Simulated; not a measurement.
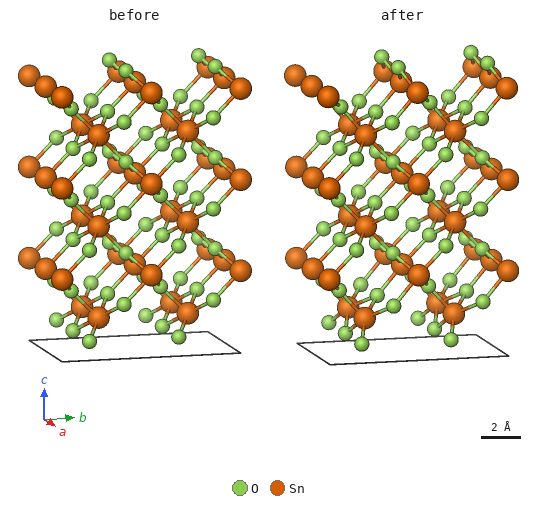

Left: a (1 0 0) slab of SnO₂ as cut from the relaxed bulk. Right: the same structure after one change, at the same scale. A ball-and-stick model of the 2 × 2 repeat of the cell, outlined in the plane, without the vacuum, seen slightly off an axis.

All numbers below come from DFT PBEsol, scalar-relativistic, plane waves, PAW. Settings: plane-wave cutoff 420 eV; occupations gaussian; no spin polarisation. The k-mesh is chosen for each cell (6×6×8, 8×6×1). Smearing widths differ between the runs.

The atoms of the slab are relaxed at the bulk's in-plane cell.

How do the computed properties respond?

The surface energy (mean of the two faces) falls from 1.57 to 1.28 J/m². The top spacing, between the O and Sn planes, goes from 0.92 to 1.05 Å (+13.8 %), the bottom one (O to Sn) from 0.92 to 1.05 Å (+13.8 %). The cell stays as it was. The largest moves relative to the structure's centre, 0.28 Å, are those of O atoms. Largest moves by element: O 0.28 Å, Sn 0.10 Å. Among the bonded contacts that change: O–Sn 2.069 → 2.009 to 2.134 Å.

Run times: 3 of the runs behind this (inputs of 6 to 18 atoms) took 6 s to 3.4 min of wall time each, on 2 to 4 threads of Intel Xeon Platinum 8259CL (Skylake/Cascade Lake) or Intel Xeon Platinum 8488C (Sapphire Rapids). The hosts were shared, and the program was a development build.
